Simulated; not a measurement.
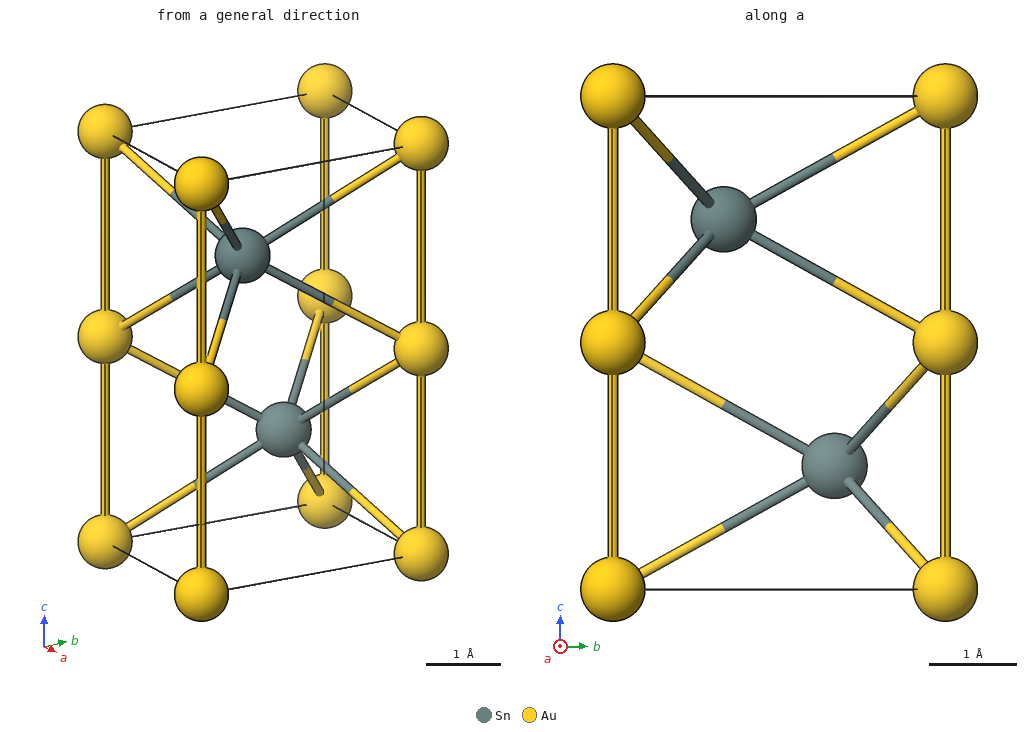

Crystal structure, ball-and-stick style, seen from a general direction and along the a axis. The edges of the conventional unit cell are marked.

The box has a = 4.414 Å, b = 4.414 Å, c = 5.670 Å, α = 90.00°, β = 90.00°, γ = 120.00°.

Question: Work out the formula from the picture.

Answer: SnAu. The cell holds 2 Sn, 2 Au, counting shared atoms by their share.

Question: What is the Hermann-Mauguin symbol of the space group?

Answer: P6_3/mmc (No. 194), with Sn on 2c and Au on 2a.

Question: What is the name of this structure type?

Answer: Nickel arsenide (NiAs) type.

Question: To which atoms is each Sn bonded?

Answer: Each Sn has six Au at about 2.9 Å.

The structure was taken from a structure as deposited in the Crystallography Open Database. Earlier steps of the study, as a rule a relaxation of our own, may have changed the cell and positions, so they can lie some per cent off the listed ones. The program was used for an electronic-structure calculation on it.

Run time: a run of the PBE single point behind this (4 atoms in its input) took 98 s of wall time on one thread of Intel Xeon at 2.5 GHz (Skylake/Cascade Lake), with a peak memory of 0.64 GiB. The host was shared, so the time is rough. The program was a development build.
